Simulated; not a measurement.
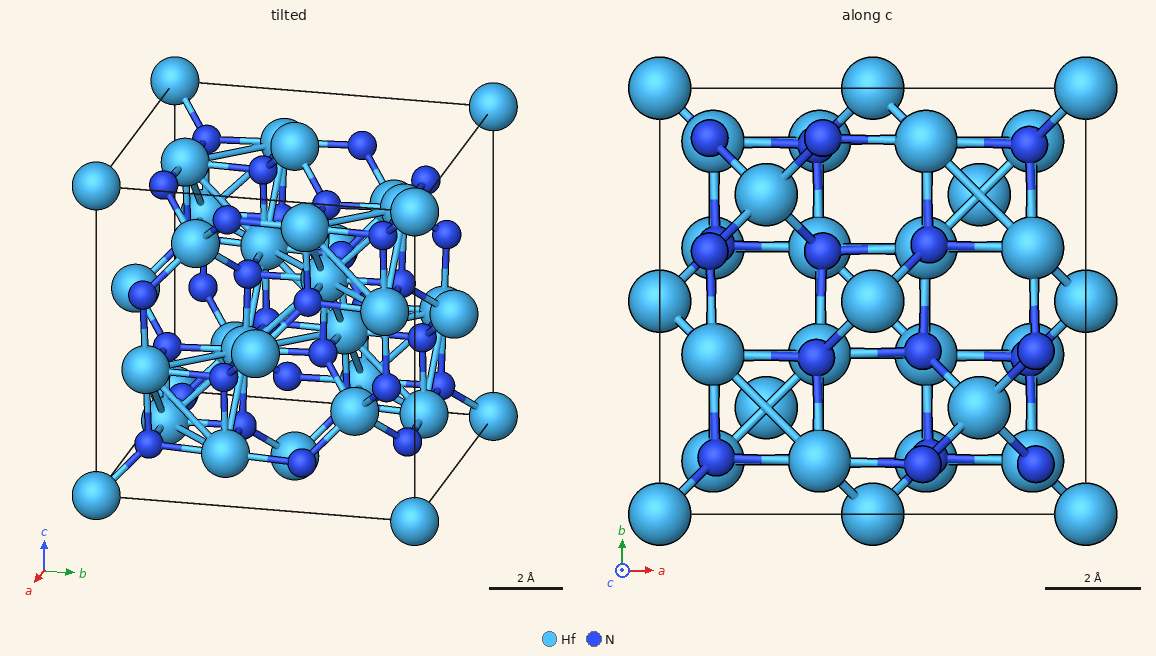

Ball-and-stick model, viewed slightly off an axis and along the c axis. Atoms at the boundary of the conventional unit cell (the box) are drawn once for each face, edge or corner they touch.

Hf$_{3}$N$_{4}$, space group Fd-3m (No. 227), a = 9.043 Å, b = 9.043 Å, c = 9.043 Å, α = 90.00°, β = 90.00°, γ = 90.00°. Starting structure: a structure listed in the Materials Project. Earlier steps of the study may have refined or changed the cell and positions. The program was used for an electronic-structure calculation on it.

This one geometry was computed with an electronic-structure code (DFT, plane waves, PAW) at five levels of theory: PBE0, PBE, HSE06, r2SCAN and PBE with spin-orbit coupling. It was relaxed beforehand with r2SCAN.

Which level gives the highest pressure at this volume, and what does that say about its equilibrium volume?

Answer. Highest: PBE (3.4 GPa) and PBE with spin-orbit coupling (3.0 GPa), which points to the largest equilibrium volume. Lowest, with the smallest volume: PBE0 (0.2 GPa), HSE06 (0.1 GPa) and r2SCAN (0.0 GPa). Levels within 0.5 GPa of each other can't be told apart.

How does the band gap change with the level of theory?

Answer. PBE: a gap of 0.90 eV, indirect; PBE with spin-orbit coupling: a gap of 0.91 eV, indirect; r2SCAN: a gap of 1.29 eV, indirect; HSE06: a gap of 1.93 eV, indirect; PBE0: a gap of 2.62 eV, indirect.

Collect the results in a table.

Answer.
| level | cutoff (eV) | k-mesh of the run's cell | gap (eV) | pressure (GPa) |
| --- | --- | --- | --- | --- |
| PBE0 | 420 | 4×4×4 | 2.62 | 0.2 |
| PBE | 420 | 6×6×6 | 0.90 | 3.4 |
| HSE06 | 420 | 4×4×4 | 1.93 | 0.1 |
| r2SCAN | 500 | 6×6×6 | 1.29 | 0.0 |
| PBE with spin-orbit coupling | 420 | 6×6×6 | 0.91 | 3.0 |

Gaps are taken on the k-mesh, the band path or extra points of each run.

Cost: 5 timed runs behind this (inputs of 14 atoms) took 4.3 s to 2.3 min of wall time each (median 11 s), on one NVIDIA H100 GPU, with 2 threads of AMD EPYC 7R13 (Zen 3). For example: r2SCAN single point, 4.3 s; PBE band structure, 11 s; HSE06 single point, 2.2 min; PBE0 single point, 2.3 min. This isn't a like-for-like benchmark. The hosts were shared, and the program was a development build.
